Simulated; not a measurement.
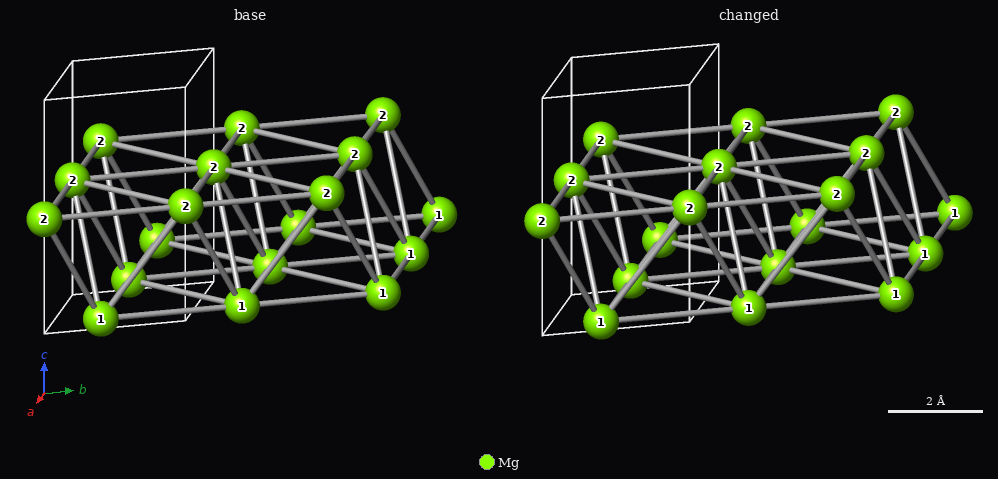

Left: a symmetric starting cell of Mg. Right: the same structure after one change, at the same scale. A ball-and-stick model of the cell of the calculation, repeated 3 × 3 × 1 with one cell outlined, seen slightly off an axis.

Level of theory: DFT PBE, scalar-relativistic, plane waves, PAW. Set-up: plane-wave cutoff 420 eV; k-point mesh 12 × 12 × 8; occupations gaussian; smearing width 0.1 eV; no spin polarisation.

What was changed?

The cell is strained by +1.5 % along c and +4.5 % across it (volume +10.8 %), the atoms keeping their fractional coordinates. No relaxation follows. The starting cell wasn't computed here and needn't be at equilibrium, so the pressure needn't be due to the change alone.

How do the computed properties respond?

The pressure is −3.3 GPa (not all of it need come from the change, since the unchanged cell can be under pressure at this level too). The principal stresses (compression positive) are −3.1 GPa along c and −3.4 GPa across it. All forces vanish by symmetry. Among the bonded contacts that change: Mg–Mg 3.209 → 3.354 Å, Mg–Mg 3.197 → 3.277 Å. The space group stays P6_3/mmc (No. 194).

The PBE single point behind this (2 atoms in its input) needed 3.1 s (wall time) on one thread (processor not recorded). The program was a development build.
